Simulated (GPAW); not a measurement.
# WO3 (Pmmn) in GPAW: single point with PBE

Aim: the single point of WO3 with PBE.

Everything below comes from runs of GPAW 26.7.0. Logs are shortened: lines on timing, memory, paths and dates and some standing lists are left out, and cuts for length are marked. The log counts tension as positive stress, the text compression.

**1. The cell of the first run**

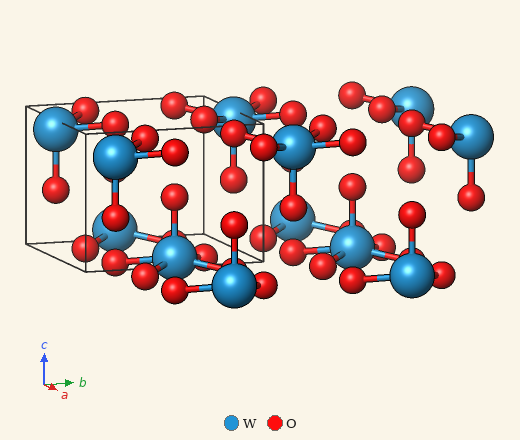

The structure, seen slightly off an axis (tungsten blue, oxygen red).

**2. Single point, PBE (strain = -0.04)**

run.py reads:

```python
from ase.dft.bandgap import bandgap
from ase.io import read, write
from ase.units import Bohr, GPa
from gpaw import GPAW, PW
from gpaw.elf import elf_from_dft_calculation

atoms = read('POSCAR')

calc = GPAW(mode=PW(800),
            xc='PBE',
            kpts={'size': (4, 4, 5), 'gamma': True},
            occupations={'name': 'fermi-dirac', 'width': 0.05},
            nbands=55,
            convergence={'density': 1e-05, 'energy': 1e-05},
            maxiter=150,
            txt='gpaw.txt')
atoms.calc = calc
energy = atoms.get_potential_energy()
forces = atoms.get_forces()
stress = atoms.get_stress()
calc.write('gs.gpw')
write('result.traj', atoms)
print(f'Energy: {energy:.6f} eV')
print('Forces (eV/A):')
print(forces.round(4))
print('Stress (GPa):', (stress / GPa).round(3))
print('Fermi level:', round(calc.get_fermi_level(), 4), 'eV')
print(f'Gap: {bandgap(calc)[0]:.4f} eV, direct: {bandgap(calc, direct=True)[0]:.4f} eV')

# fields on the real-space grid
write('density.cube', atoms, data=calc.get_pseudo_density() * Bohr**3)
write('potential.cube', atoms, data=calc.get_electrostatic_potential())
write('elf.cube', atoms, data=elf_from_dft_calculation(calc).data)
```

POSCAR reads:

```
WO3
1.0
    5.0909760000      0.0000000000      0.0000000000
    0.0000000000      5.3031000000      0.0000000000
    0.0000000000      0.0000000000      3.9348000000
W O
2 6
Direct
    0.0000000000      0.5000000000      0.0664000000
    0.5000000000      0.0000000000      0.9336000000
    0.0000000000      0.5000000000      0.5060000000
    0.5000000000      0.0000000000      0.4940000000
    0.2500000000      0.2500000000      0.0000000000
    0.7500000000      0.2500000000      0.0000000000
    0.7500000000      0.7500000000      0.0000000000
    0.2500000000      0.7500000000      0.0000000000
```

Potentials or basis: GPAW PAW data sets (gpaw-data 1.2.1), pw.

Launch:

```console
> OMP_NUM_THREADS=1 python run.py
```

gpaw.txt:

```text
__  _  _
 | _ |_)|_||  |
 |__||  | ||/\| - 26.7.0

Input parameters:
  mode=PW(ecut=800.0),
  convergence={'density': 1e-05, 'energy': 1e-05},
  kpts=MonkhorstPack(size=(4, 4, 5), gamma=True),
  maxiter=150,
  nbands=55,
  occupations=Occupations(name='fermi-dirac', width=0.05),
  xc=XC(name='PBE')

Diagonalizing LCAO Hamiltonian
Converting LCAO to pw mode
    .------------.
   /|            |
  / |            |
 *  |  W         |
 | O|            |
 |  .------------.
 | W   O     O  /
 |/  O     O   /
 *------------*

Atoms  # Å, Bohr magnetons
|   | symbol |        x |        y |        z |    initial magnetic moments |
|---|--------|----------|----------|----------|-----------------------------|
| 0 |      W | 0.000000 | 2.651550 | 0.261271 | ( 0.0000,  0.0000,  0.0000) |
| 1 |      W | 2.545488 | 0.000000 | 3.673529 | ( 0.0000,  0.0000,  0.0000) |
| 2 |      O | 0.000000 | 2.651550 | 1.991009 | ( 0.0000,  0.0000,  0.0000) |
| 3 |      O | 2.545488 | 0.000000 | 1.943791 | ( 0.0000,  0.0000,  0.0000) |
| 4 |      O | 1.272744 | 1.325775 | 0.000000 | ( 0.0000,  0.0000,  0.0000) |
| 5 |      O | 3.818232 | 1.325775 | 0.000000 | ( 0.0000,  0.0000,  0.0000) |
| 6 |      O | 3.818232 | 3.977325 | 0.000000 | ( 0.0000,  0.0000,  0.0000) |
| 7 |      O | 1.272744 | 3.977325 | 0.000000 | ( 0.0000,  0.0000,  0.0000) |

Unit cell  # Å
| periodic |        x |        y |        z |  lengths |    angles |
|----------|----------|----------|----------|----------|-----------|
|      yes | 5.090976 | 0.000000 | 0.000000 | 5.090976 | 90.000000 |
|      yes | 0.000000 | 5.303100 | 0.000000 | 5.303100 | 90.000000 |
|      yes | 0.000000 | 0.000000 | 3.934800 | 3.934800 | 90.000000 |

Number of symmetries: 4
Symmetry operations  # r_c * U_cc + t_c -> r_c
|   | kind |            matrix            |
|---|------|------------------------------|
| 0 |  E   |  1, 0, 0,  0, 1, 0,  0, 0, 1 |
| 1 |  σ   |  1, 0, 0,  0,-1, 0,  0, 0, 1 |
| 2 |  σ   | -1, 0, 0,  0, 1, 0,  0, 0, 1 |
| 3 |  C2  | -1, 0, 0,  0,-1, 0,  0, 0, 1 |

BZ-sampling:
  Number of BZ points: 80
  Number of IBZ points: 27

  Monkhorst-Pack size: [4, 4, 5]
  Monkhorst-Pack shift: [0.125, 0.125, 0.0]

K-points  # in reciprocal-cell coordinates
|     |                                coordinates |     weight |
|-----|--------------------------------------------|------------|
|   0 | (  0.00000000,   0.00000000,   0.00000000) | 0.01250000 |
|   1 | (  0.00000000,   0.00000000,   0.20000000) | 0.02500000 |
|   2 | (  0.00000000,   0.00000000,   0.40000000) | 0.02500000 |
|   3 | (  0.00000000,   0.25000000,   0.00000000) | 0.02500000 |
|   4 | (  0.00000000,   0.25000000,   0.20000000) | 0.05000000 |
|   5 | (  0.00000000,   0.25000000,   0.40000000) | 0.05000000 |
|   6 | (  0.00000000,   0.50000000,   0.00000000) | 0.01250000 |
|   7 | (  0.00000000,   0.50000000,   0.20000000) | 0.02500000 |
|   8 | (  0.00000000,   0.50000000,   0.40000000) | 0.02500000 |
|   9 | (  0.25000000,   0.00000000,   0.00000000) | 0.02500000 |
| ... |                                            |            |
|  26 | (  0.50000000,   0.50000000,   0.40000000) | 0.02500000 |

Plane wave coefficients: 5492
Cutoff: 800.0 eV

Spin-components: 1 (collinear spins)
Bands:           55
Projectors:      42
Spin-degeneracy: 2
Datatype:        complex128

Parallelization:
  kpt:    1
  domain: 1
  band:   1

Density:
  Valence electrons: 64.0
  Components: 1
  Grid points: [35 35 27]
  Charge: 0.0  # |e|

Potential:
  Grid points: [35 35 27]

species:
  W:
    name:    Tungsten
    Z:       74.0
    valence: 14
    core:    60
    charge:  0.0  # [|e|]
    compensation charges:
      type: gauss
      rc: 0.40  # [Å]
      lmax: 2
    cutoffs:
      filter: 2.36  # [Å]
      core: 3.02  # [Å]
    projectors
    | kind |    occ | energy [eV] | rcut [Å] |
    |------|--------|-------------|----------|
    |   5s |  2.000 |     -78.830 |    1.344 |
    |   6s |  2.000 |      -5.697 |    1.344 |
    |   5p |  6.000 |     -43.233 |    1.355 |
    |   6p |  0.000 |      -1.367 |    1.355 |
    |   5d |  4.000 |      -4.494 |    1.228 |
    |    d |        |      22.717 |    1.228 |

    Using partial waves for W as LCAO basis

  O:
    name:    Oxygen
    Z:       8.0
    valence: 6
    core:    2
    charge:  0.0  # [|e|]
    compensation charges:
      type: gauss
      rc: 0.21  # [Å]
      lmax: 2
    cutoffs:
      filter: 1.17  # [Å]
      core: 0.83  # [Å]
    projectors
    | kind |    occ | energy [eV] | rcut [Å] |
    |------|--------|-------------|----------|
    |   2s |  2.000 |     -23.961 |    0.688 |
    |   2p |  4.000 |      -9.029 |    0.598 |
    |    s |        |       3.251 |    0.688 |
    |    p |        |      18.182 |    0.598 |
    |    d |        |       0.000 |    0.619 |

    Using partial waves for O as LCAO basis

Reference energy: -889788.457117  # eV

eigensolver:
  PPCG
  Converge bands: occupied
  niter=2

density mixing:
  MSR1-Mixer
  Pratt-step length: 0.05
  Maximum mixing coefficient: 0.75
  Old densities: 10
  SVD Regularization: 0.005
  Good broyden scale: 1.0
  Trust region scale: 1.0
  Backstep threshold: 4.0
  History deletion threshold: 6.0
  Fourier metric: weight=20.0, sigma=0.015

occupation numbers:
  Fermi-Dirac:
    width: 0.0500  # eV

poisson solver:
  ecut: 6400.0  # eV

xc functional:
  name: PBE with 2 nearest neighbor stencil

convergence criteria:
- Maximum integral of absolute [dens]ity change: 1e-05 electrons / valence electron
- Maximum [total energy] change in last 3 cyles: 1e-05 eV / valence electron
- Maximum integral of absolute [eigenst]ate change: 4e-08 eV^2 / valence electron
maximum number of iterations: 150

SCF iterations
|iter     | |      energy | eigst |  dens |
|---------|-|-------------|-------|-------|
|iter:   1| |  -83.726271 | +0.34 |       |
|iter:   2| |  -79.950492 | -1.40 | -0.76 |
|iter:   3| |  -71.294231 | -0.64 | -0.82 |
|iter:   4| |  -71.231223 | -2.50 | -1.53 |
|iter:   5| |  -71.239103 | -2.82 | -1.74 |
|iter:   6| |  -71.232513 | -3.81 | -2.41 |
|iter:   7| |  -71.231938 | -4.77 | -2.92 |
|iter:   8| |  -71.231985c| -5.77 | -3.26 |
|iter:   9| |  -71.231988c| -6.92 | -3.90 |
|iter:  10| |  -71.231988c| -7.62c| -4.41 |
|iter:  11| |  -71.231988c| -8.20c| -4.64 |
|iter:  12| |  -71.231988c| -8.44c| -5.26c|

Converged in 12 steps
Energy contributions relative to reference atoms: (reference = -889788.457117)

Energy contributions:
  Kinetic:          98.061737
  Coulomb:        -107.750663
  Zero:              1.808585
  External:          0.000000
  Xc:              -63.351581
  Entropy:          -0.000132
  Spinorbit:         0.000000
  ----------------------------
  Free energy:     -71.232054
  Extrapolated:    -71.231988

dipole moment: (-33.476902, -34.871751, -44.065767)  # |e|*Ang

Fermi level: 3.998
Eigenvalues  # (at kpt = [0.000, 0.000, 0.000])
| band index |      eig [eV] | occ [0-2] |
|------------|---------------|-----------|
|          0 |       -70.749 |     2.000 |
|        ... |               |           |
|         24 |         1.152 |     2.000 |
|         25 |         2.008 |     2.000 |
|         26 |         2.039 |     2.000 |
|         27 |         2.063 |     2.000 |
|         28 |         2.253 |     2.000 |
|         29 |         2.282 |     2.000 |
[... 8 lines left out ...]
|         38 |         9.572 |     0.000 |
|         39 |         9.897 |     0.000 |
|        ... |               |           |
|         54 |        22.397 |     0.000 |

Gap: 0.651 eV
Transition (v -> c):
  (s=0, k=2, n=31, [0.00, 0.00, 0.40]) -> (s=0, k=0, n=32, [0.00, 0.00, 0.00])
Direct/indirect transitions are different
Direct gap: 0.657 eV
Transition at: (s=0, k=0, n=31, [0.00, 0.00, 0.00])

Forces  # eV/Ang
|        x |        y |        z |
|----------|----------|----------|
|  0.00000 |  0.00000 |  0.10262 |  # W    0
|  0.00000 |  0.00000 | -0.10265 |  # W    1
|  0.00000 |  0.00000 |  1.05676 |  # O    2
|  0.00000 |  0.00000 | -1.05670 |  # O    3
|  0.00005 | -0.00001 | -0.00002 |  # O    4
| -0.00005 | -0.00001 | -0.00002 |  # O    5
| -0.00005 |  0.00001 | -0.00002 |  # O    6
|  0.00005 |  0.00001 | -0.00002 |  # O    7

Stress tensor  # eV/Ang^3
|         x |         y |         z |
|-----------|-----------|-----------|
| -0.154454 |  0.000000 |  0.000000 |
|  0.000000 | -0.120337 |  0.000000 |
|  0.000000 |  0.000000 | -0.074217 |

# Writing to gs.gpw (mode='')
```

stdout:

```text
Energy: -71.231988 eV
Forces (eV/A):
[[ 0.0000e+00  0.0000e+00  1.0260e-01]
 [ 0.0000e+00  0.0000e+00 -1.0260e-01]
 [ 0.0000e+00  0.0000e+00  1.0568e+00]
 [ 0.0000e+00  0.0000e+00 -1.0567e+00]
 [ 1.0000e-04 -0.0000e+00 -0.0000e+00]
 [-1.0000e-04 -0.0000e+00 -0.0000e+00]
 [-1.0000e-04  0.0000e+00 -0.0000e+00]
 [ 1.0000e-04  0.0000e+00 -0.0000e+00]]
Stress (GPa): [-24.746 -19.28  -11.891   0.      0.      0.   ]
Fermi level: 3.9985 eV
Gap: 0.6510 eV, direct: 0.6572 eV
```

Wall time 2.8 min (1 thread of Arm Neoverse V2, shared host); peak memory 0.36 GiB.

What came out:

| Item | Value |
| --- | --- |
| Free energy | -71.2321 eV |
| Pressure | 18.6 GPa |
| Largest force | 1.057 eV/Å |
| Band gap on the k mesh | 0.65 eV, indirect (least direct gap 0.66 eV) |

Forces on the atoms (eV/Å):
```
W    0.000  0.000  0.103
W    0.000  0.000 -0.103
O    0.000  0.000  1.057
O    0.000  0.000 -1.057
O    0.000  0.000  0.000
O    0.000  0.000  0.000
O    0.000  0.000  0.000
O    0.000  0.000  0.000
```

Levels at points of the mesh, in eV from the valence-band top:
| k point | band 29 | band 30 | band 31 | band 32 | band 33 | band 34 | band 35 | band 36 |
| --- | --- | --- | --- | --- | --- | --- | --- | --- |
| (0.00, 0.00, 0.00) | -1.42 | -1.39 | -1.02 | -0.01 | 0.65 | 1.71 | 1.74 | 5.22 |
| (0.00, 0.50, 0.00) | -1.99 | -1.99 | -0.74 | -0.74 | 3.46 | 3.46 | 3.71 | 3.71 |
| (0.50, 0.00, 0.00) | -1.99 | -1.99 | -1.03 | -1.03 | 3.38 | 3.38 | 3.78 | 3.78 |
| (0.50, 0.50, 0.00) | -1.63 | -1.63 | -1.56 | -1.56 | 1.88 | 1.88 | 4.42 | 4.42 |

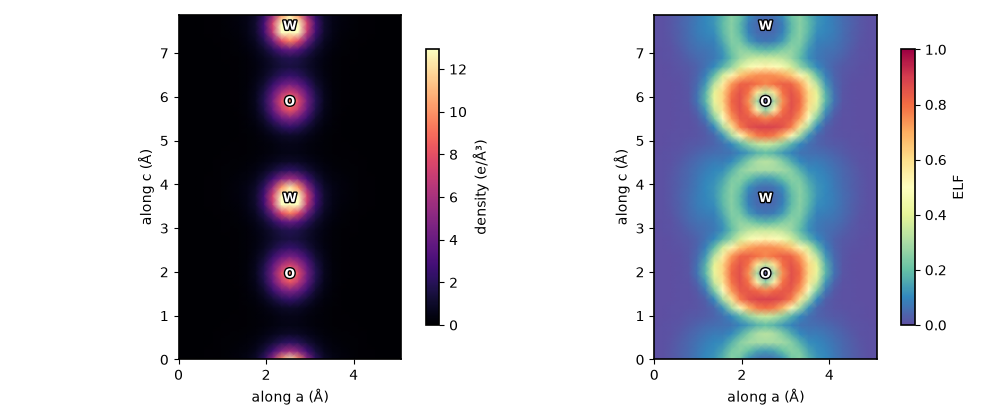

Density (left) and ELF (right) in the ac plane at y = 0.000 (fractional), which holds W and O. Only atoms in the plane are labelled; the density scale stops at 12.92 e/Å³. Both are smooth PAW fields of the valence electrons: close to the nuclei they are not physical.

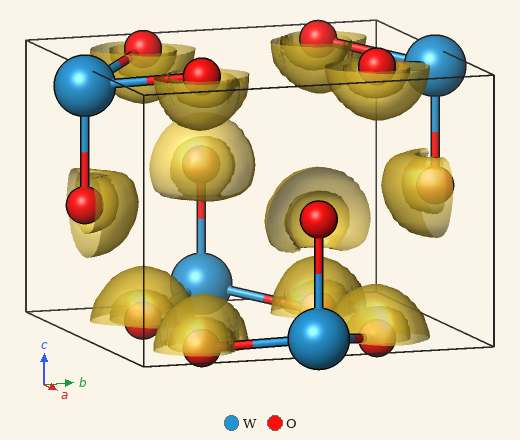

Surface of ELF = 0.81, just under the lower of the main maxima, in one cell; it is cut at the cell's faces.

ELF peaks at 0.89 in the shell around O, 0.6 Å from O; 0.87 beside O, off the lines to its neighbours, 0.7 Å from O.

Caveat: the density grid can change from cell to cell, which puts small steps into energies and stress; spin-orbit coupling is left out, which moves the levels of the heavy elements; an odd mesh through Γ misses points on the zone boundary, where band edges often lie; the cell was measured hot, at 1200 K; forces of over 1 eV/Å show positions far from the minimum, so gaps and moduli don't describe the material at rest.
